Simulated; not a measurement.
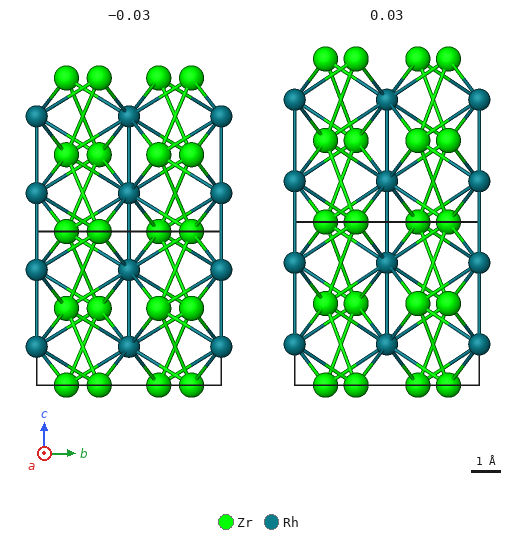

A crystal of Zr2Rh (set up in I4/mcm), under strain along c alone (the other axes held, atoms relaxed), with energies (extrapolated to zero smearing) counted from the relaxed crystal, which is the row at zero. The picture shows the first and the last member. A ball-and-stick model of the cell of the calculation, repeated 1 × 1 × 2 with one cell outlined, seen along the a axis.

Computed with an electronic-structure code: DFT PBEsol, scalar-relativistic, plane waves, PAW. Settings: plane-wave cutoff 420 eV; k-point mesh 6 × 6 × 6; occupations gaussian; smearing width 0.1 eV; no spin polarisation; atoms relaxed in a fixed cell; force threshold 0.008 eV/Å.

```csv
strain,energy (meV/atom),a (Å),c (Å)
−0.03,10.64,6.452,5.368
−0.02,4.71,6.452,5.423
−0.01,1.21,6.452,5.479
0.0,0.00,6.452,5.534
0.01,0.89,6.452,5.589
0.02,?,?,?
0.03,8.49,6.452,5.700
```

> One row is withheld. What does the calculation give there?

A parabola through three neighbouring rows (0.0, 0.01, 0.03) gives, with Lagrange weights, (−0.3333)(0.00) + (1.0000)(0.89) + (0.3333)(8.49) = 3.72 meV/atom. The calculation gives 3.74 meV/atom (a = 6.452 Å, c = 5.645 Å). The estimate is 0.02 meV/atom too low. From the first member to the last: Zr–Zr 3.395 → 3.574 Å, Rh–Rh 2.684 → 2.850 Å, Zr–Zr 2.941 → 3.050 Å.

The whole series:

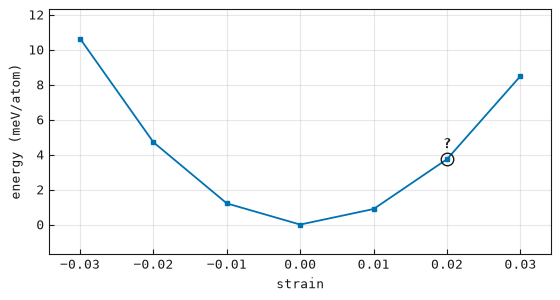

Whether another phase lies lower wasn't checked.

Wall-clock times with 12 atoms in the input, where recorded: PBEsol single point, 44 s; PBEsol relaxation (6 runs), 2.6 to 3.6 min each. They ran on one thread of Arm Neoverse V1. Launch command: `dft run input.yaml --threads 1 --pin off --max-ram 2560MiB --backend cpu --events-out ev --progress --plain --runs-dir out`. The times give a sense of scale, and aren't a controlled comparison. The hosts were shared, so the times are rough. The program was a development build.
